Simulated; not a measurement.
```
Fe Al As
1.0
    -5.72791    5.72791   -5.72791
    -5.72791   -5.72791    5.72791
     5.72791    5.72791    5.72791
Fe Al As
1 15 16
Direct
  0.75000 0.75000 0.50000
  0.50011 0.99932 0.50000
  0.50011 0.75000 0.74932
  0.25000 0.25000 0.50000
  0.24922 0.99989 0.74989
  0.25000 0.75000 0.00000
  0.99932 0.50011 0.50000
  0.99989 0.24922 0.74989
  0.99989 0.99989 0.99922
  0.99932 0.75000 0.25011
  0.75000 0.50011 0.74932
  0.75000 0.25000 0.00000
  0.75000 0.99932 0.25011
  0.50068 0.50068 0.00078
  0.50068 0.25078 0.25068
  0.25078 0.50068 0.25068
  0.99615 0.99615 0.74615
  0.75000 0.24985 0.74987
  0.75000 0.99987 0.99985
  0.50013 0.50013 0.74998
  0.50002 0.25015 0.00015
  0.50013 0.99998 0.25013
  0.24985 0.75000 0.74987
  0.25015 0.50002 0.00015
  0.25015 0.25015 0.25002
  0.24985 0.99987 0.50000
  0.99987 0.75000 0.99985
  0.99998 0.50013 0.25013
  0.99987 0.24985 0.50000
  0.75000 0.75000 0.25385
  0.75000 0.50385 0.50000
  0.50385 0.75000 0.50000
```

Spin-polarised.

These are results of an electronic-structure code, DFT PBE, scalar-relativistic, plane waves, PAW, not measurements.

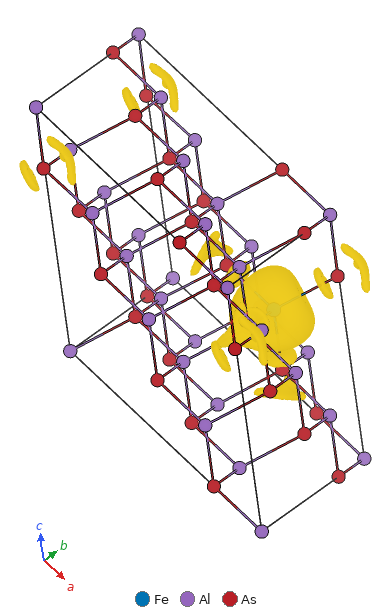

Al15FeAs16 (cell with a defect). Isosurfaces of the spin density at +0.02 (yellow) and −0.02 e/Å³ (cyan), seen slightly off an axis. Sticks mark near contacts.

Core electrons are frozen (PAW), and the valence fields are smoothed inside the atomic spheres.

Question: Describe the spin distribution.

Answer: The largest spin moments sit on Fe: +3.3 μB in one cell of 32 atoms, with smaller moments on other sites: As (up to +0.07 μB): a single local moment. The cell of the calculation (32 atoms) carries 5.0 μB of net spin moment. Only one sign reaches the isovalue.

A run of the PBE relaxation behind this (32 atoms in its input) needed 53 s of wall time on 4 threads of AMD EPYC 9R14 (Zen 4), with a peak memory of 2.9 GiB. The command was `dft run input.yaml --threads 4 --pin off --max-ram 6144MiB --backend cpu --events-out ev --progress --plain --runs-dir out`. The host was shared, and the program was a development build.
